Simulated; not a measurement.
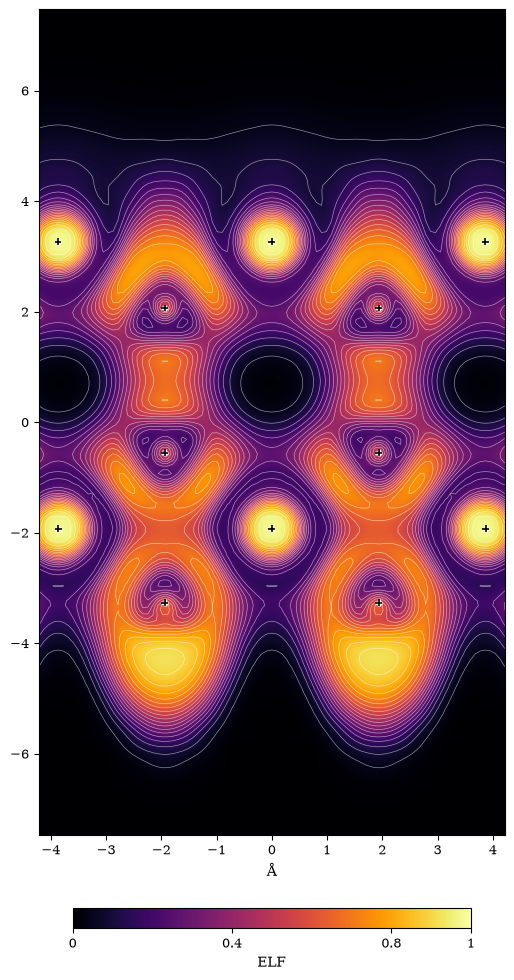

The ELF on a plane through atoms (crosses mark nuclei in the plane).

Level of theory: DFT PBE, scalar-relativistic, plane waves, PAW.

Candidates:
A. CoSi$_{2}$ (slab), a = 3.87 Å, b = 3.87 Å, c = 30.66 Å, α = 90.00°, β = 90.00°, γ = 90.00°. Not relaxed (largest force 0.7 eV/Å); computed without spin polarisation.
B. ZrS$_{2}$, a = 3.69 Å, b = 3.69 Å, c = 6.76 Å, α = 90.00°, β = 90.00°, γ = 120.00°. Space group P-3m1; a cell that goes back to a database of computed crystals (as listed there, or changed since), not necessarily the ambient phase.

Question: Which system is this?

Answer: Candidate A: CoSi$_{2}$ on the (100) plane of the calculation cell, a cut from vacuum to vacuum, which holds Si and Co. Co–Si (2.28 Å): the ELF peaks at about 0.80 in the valence shell of Si, 0.9 Å from its nucleus, and is about 0.55 at the midpoint. Co–Si (2.36 Å): the ELF peaks at about 0.70 in the valence shell of Si, 0.9 Å from its nucleus, and is about 0.45 at the midpoint.

Wall-clock times: PBE cell relaxation (3 atoms), 1.4 s on 4 threads of Intel Xeon 6975P-C (Granite Rapids); PBE single point (9 atoms), 31 s on 4 threads of Intel Xeon at 2.7 GHz. The times give a sense of scale, and aren't a controlled comparison. The hosts were shared with other jobs. The program was a development build.
